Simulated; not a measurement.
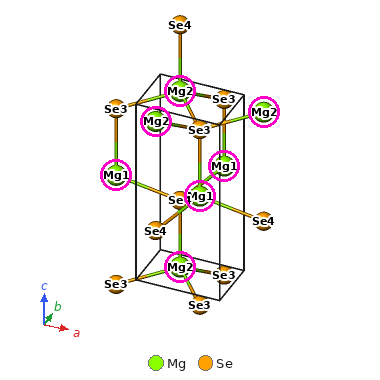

The system is MgSe (P6_3mc, No. 186; 4 atoms in the cell); the picture shows the reference structure. 
- The energy is mapped over a free internal coordinate and the cell.
- The first coordinate is: shift of Mg1 along [0 0 1] of the conventional cell, Cartesian (0 0 1), its symmetry partners moved as symmetry demands (measured in the relaxed cell); the second: c/a of the conventional cell at fixed volume.
- Nothing is relaxed (all other coordinates fixed).
- Grid: 7 × 7 points.
- Points are written as (first, second).
- All energies are given in meV/atom relative to the lowest grid point.
- The calculation used DFT LDA, scalar-relativistic, plane waves, PAW. Settings: cutoff 520 eV, k-mesh 6×6×4 in the order of the run's cell vectors, gaussian smearing 0.05 eV, no spin polarisation.

Its coordinates:

```
CELL_PARAMETERS angstrom
4.17089 0.00000 0.00000
-2.08544 3.61209 0.00000
0.00000 0.00000 6.71747
ATOMIC_POSITIONS crystal
Mg 0.66667 0.33333 0.49788
Mg 0.33333 0.66667 0.99788
Se 0.66667 0.33333 0.87712
Se 0.33333 0.66667 0.37712
```

The input of one point:

```yaml
crystal:
  lattice:
    - [4.1708855017, 0.0, 0.0]
    - [-2.0854427509, 3.6120928007, 0.0]
    - [0.0, 0.0, 6.7174654029]
  atoms:
    - { symbol: Mg, position: [0.6666666667, 0.3333333333, 0.4978803711] }
    - { symbol: Mg, position: [0.3333333333, 0.6666666667, 0.9978803711] }
    - { symbol: Se, position: [0.6666666667, 0.3333333333, 0.8771196289] }
    - { symbol: Se, position: [0.3333333333, 0.6666666667, 0.3771196289] }
basis:
  ecutwfc: 520.0
kpoints:
  mp_grid: { grid: [6, 6, 4] }
hamiltonian:
  xc: lda
scf:
  occupations: { method: gaussian, width: 0.05 }
output:
  forces: true
  stress: true
  eigenvalues: true
```

Range: shift of Mg1 along [0 0 1] of the conventional cell, Cartesian (0 0 1), its symmetry partners moved as symmetry demands (measured in the relaxed cell) from −0.305 to 0.305 Å; c/a of the conventional cell at fixed volume from 1.482 to 1.739.

Q: Predict the map.

A: The lowest grid point is at (0.000 Å, 1.611). It is the only kind of minimum in the scanned range. The highest grid point, (0.305 Å, 1.482), lies 390 meV/atom above the lowest. The gap on the k-mesh is 2.5 eV at the lowest point and runs from 1.9 to 2.6 eV over the map.

```tsv
second ↓, first →	−0.305	−0.203	−0.102	0.000	0.102	0.203	0.305
1.739	152	103	59	26	14	31	89
1.696	122	77	38	12	7	34	107
1.653	96	56	22	3	7	46	135
1.611	73	38	11	0	15	68	175
1.568	54	24	5	3	31	100	230
1.525	39	16	5	15	57	145	301
1.482	29	14	13	35	94	206	390
```

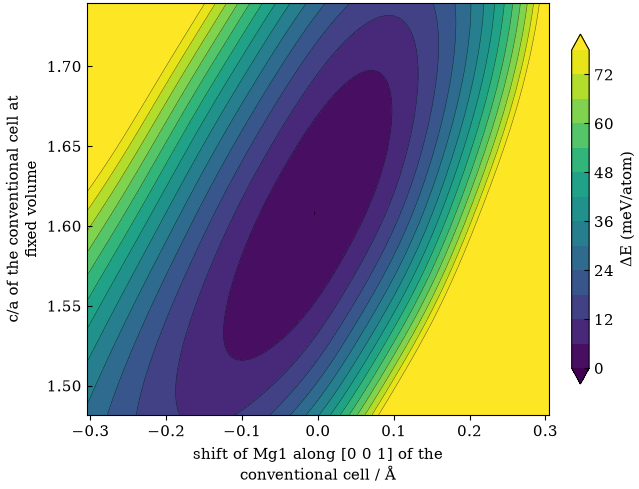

In the figure: filled contours, one colour for all values above the top of the scale. Between grid points the surface is interpolated.

Each point was launched as `dft run input.yaml --threads 1 --pin off --max-ram 2048MiB --backend cpu --events-out ev --progress --plain --runs-dir out`. The whole map (49 points run) took 5.2 min on 1 thread of Intel(R) Xeon(R) Platinum 8259CL CPU @ 2.50GHz (Skylake/Cascade Lake) (shared host).
